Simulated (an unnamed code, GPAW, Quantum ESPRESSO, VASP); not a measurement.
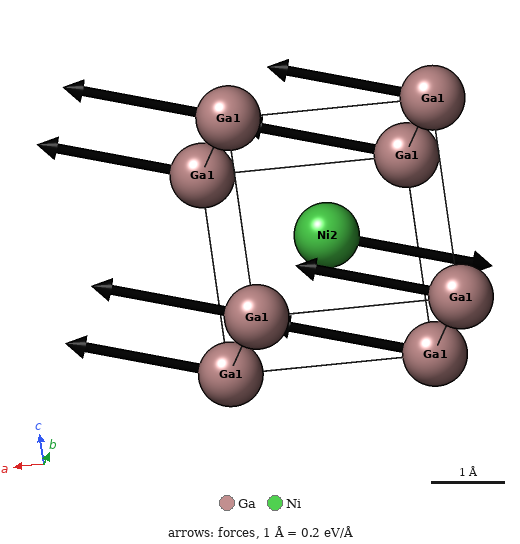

GaNi (2 atoms) with its atoms moved off their places at random, by some hundredths of an ångström. The arrows are the forces from Quantum ESPRESSO (SSSP 1.3 efficiency). The parent cell is a structure as deposited in the Crystallography Open Database.

```
Ga Ni
1.0
     2.88600    0.00000    0.00000
     0.00000    2.88600    0.00000
     0.00000    0.00000    2.88600
Ga Ni
1 1
Direct
  0.99218 0.00288 0.00047
  0.51517 0.50223 0.50750
```

The same cell was run in four programs or potential sets. Alike in all runs: functional PBE; k mesh 9 × 9 × 9 on the run's cell of 2 atoms; occupations fermi-dirac, width 0.05 eV; collinear spin, ferromagnetic start; no spin-orbit coupling. The table gives the Cartesian components of the force on Ga1; with the net force removed, that on Ni2 is equal and opposite.

```tsv
program	Fx on Ga1 (eV/Å)	Fy on Ga1 (eV/Å)	Fz on Ga1 (eV/Å)
Quantum ESPRESSO (SSSP 1.3 efficiency)	0.366	-0.011	0.114
VASP (PBE potentials, release 64 Ga_d, Ni)	?	?	?
unnamed-code LAPW (all-electron)	0.360	-0.011	0.112
GPAW (PAW data 1.2.1)	0.382	-0.011	0.119
```

What does VASP (PBE potentials, release 64 Ga_d, Ni) give?

(0.365, -0.011, 0.114) eV/Å on Ga1. The medians of the other rows are 0.366, -0.011, 0.114 eV/Å.

How well do the programs agree?

The size of the force spans 0.378 to 0.400 eV/Å. Against the median force vectors, the rows deviate by 0.003 eV/Å rms as a rule, and GPAW (PAW data 1.2.1) most, by 0.017 eV/Å. With one functional throughout, the spread comes from potentials, basis sets and numerical settings. Deviations count direction as well as size.

The runs:

- Quantum ESPRESSO: on 2 cores (one MPI rank each) of an Arm Neoverse V1, started by `OMP_NUM_THREADS=1 mpirun -n 2 pw.x -nk 2 -in pw.in > pw.out`.
- VASP: on 1 core of an Intel Xeon Platinum 8488C (Sapphire Rapids), started by `mpirun -np 1 vasp_std > vasp.out`.
- unnamed code: 5.8 min of wall time on 2 threads of an Intel Xeon at 2.5 GHz (Skylake/Cascade Lake), started by `dft run input.yaml --threads 2 --pin off --max-ram 6144MiB --backend cpu --events-out ev --progress --plain --runs-dir out`.
- GPAW: on 1 thread of an Arm Neoverse V2, started by `OMP_NUM_THREADS=1 python run.py`.

Each time is that of a single run on a shared host, so it is rough. A time includes anything else that the run computed. The unnamed code was a development build. The version of Quantum ESPRESSO was 7.5.
